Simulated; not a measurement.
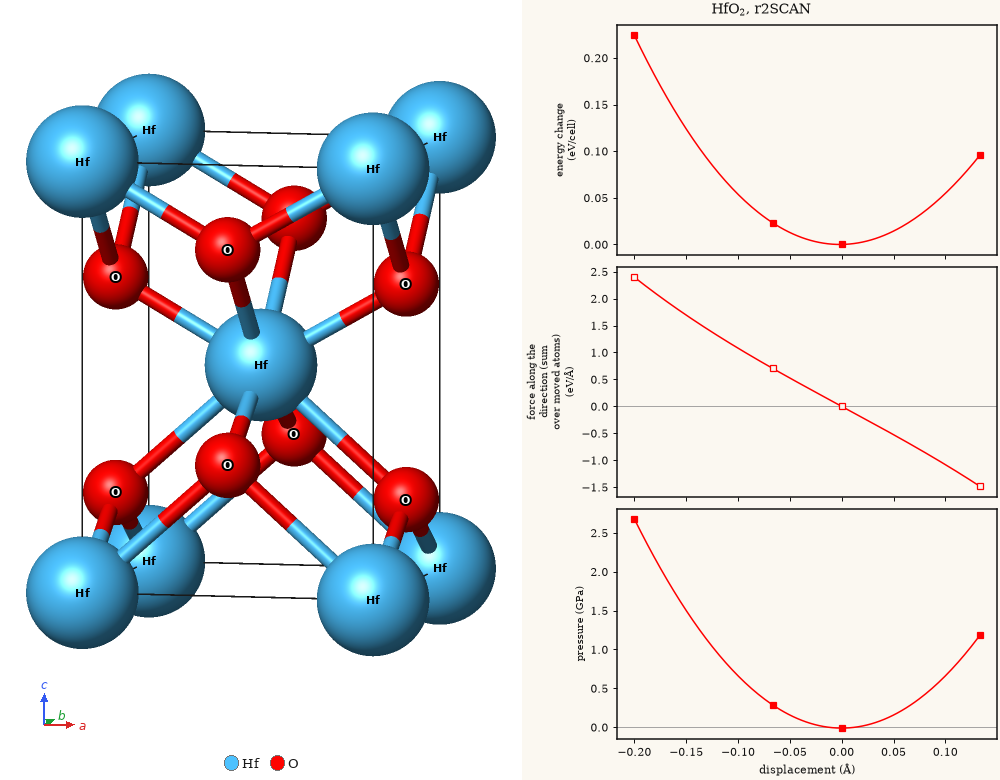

The figure shows the energy change, force along the direction (sum over moved atoms) and pressure against displacement for HfO₂, space group P4_2/nmc (No. 137). The cell is drawn beside the plot.

The given structure:
```xyz
6
Lattice="3.5768 0.0000 0.0000 0.0000 3.5768 0.0000 0.0000 0.0000 5.2027" Properties=species:S:1:pos:R:3 pbc="T T T"
Hf    1.7884    1.7884    2.6013
Hf    0.0000    0.0000    0.0000
O     0.0000    1.7884    3.6219
O     1.7884    0.0000    4.1821
O     1.7884    0.0000    1.5808
O     0.0000    1.7884    1.0206
```

How it was computed, with an electronic-structure code: one atom of a crystal moved along a line, all else fixed, by plane-wave density functional theory with PAW datasets, free energies less that of the undisturbed cell, pressure positive in compression; scalar-relativistic. Level: r2SCAN, no spin polarisation.

wave cutoff 500 eV; k mesh 6×6×6; occupations Gaussian; smearing width 0.05 eV; k shift (0, 0, 0) (mesh steps); start relaxed; moved atom 1; direction (0.7071, −0.7071, 0) (Cartesian unit vector).

Does the undistorted structure sit at the bottom of the curve?

Answer. Yes: the energy rises on both sides of the starting structure, which is therefore a minimum along this path.

What does the force along the direction (sum over moved atoms) do across the range?

Answer. It falls from 2.40 eV/Å at displacement −0.2000 Å to −1.48 eV/Å at 0.1333 Å, and changes sign near 0.00 Å.

The computed values:

```
displacement (Å)  energy change (eV/cell)  force along the direction (sum over moved atoms) (eV/Å)  pressure (GPa)
         -0.2000                   0.2241                                                     2.40           2.677
         -0.0667                   0.0233                                                     0.71           0.288
          0.0000                   0.0000                                                     0.00          -0.011
          0.1333                   0.0956                                                    -1.48           1.182
```

Cost: 4 of the runs behind this (r2SCAN single point; inputs of 6 atoms) took 12 to 75 s of wall time each, on 1 to 2 threads of Intel Xeon Platinum 8259CL (Skylake/Cascade Lake) or Intel Xeon at 2.5 GHz (Skylake/Cascade Lake). Launch command of the longest: `dft run input.yaml --threads 1 --pin off --max-ram 2560MiB --backend cpu --events-out ev --progress --plain --runs-dir out`. The hosts were shared with other jobs. The program was a development build.
